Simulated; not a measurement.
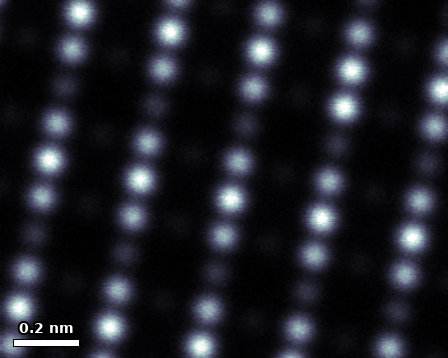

Z-contrast image of Ba2NiWO6 (Fm-3m, No. 225) along [211]. The image is simulated as a sum over atoms of Z^1.6, blurred by a 0.69 Å probe (no channelling). The probe carries 15 % of its weight in a tail 2.5 times as wide. Shot noise and a slight drift were added.

The sample is 1 repeat (10.0 Å) thick. One point defect was put into the perfect crystal, without relaxing the atoms around it. Brightness is counted from the darkest point of the image. Host structure: the end point of a relaxation with DFT, PAW plane waves, pbe+U.

Question: Where is the defect (in Å from the left and the top edge), and what does its contrast suggest?

Answer: At about 11 Å from the left and 3 Å from the top. The column is brighter, which points to a heavier atom. The column holds 2 atoms (Ba + O) through the sample, and one Ba site holds W (an antisite), so its peak rises to about 155 % of that of its equals.

The run behind this (10 atoms in its input) took 61 s of wall time on 2 threads (processor not recorded). Command: `dft run input.yaml --threads 2 --pin off --max-ram 4096MiB --backend cpu --events-out ev --progress --plain --runs-dir out`. The program was a development build.
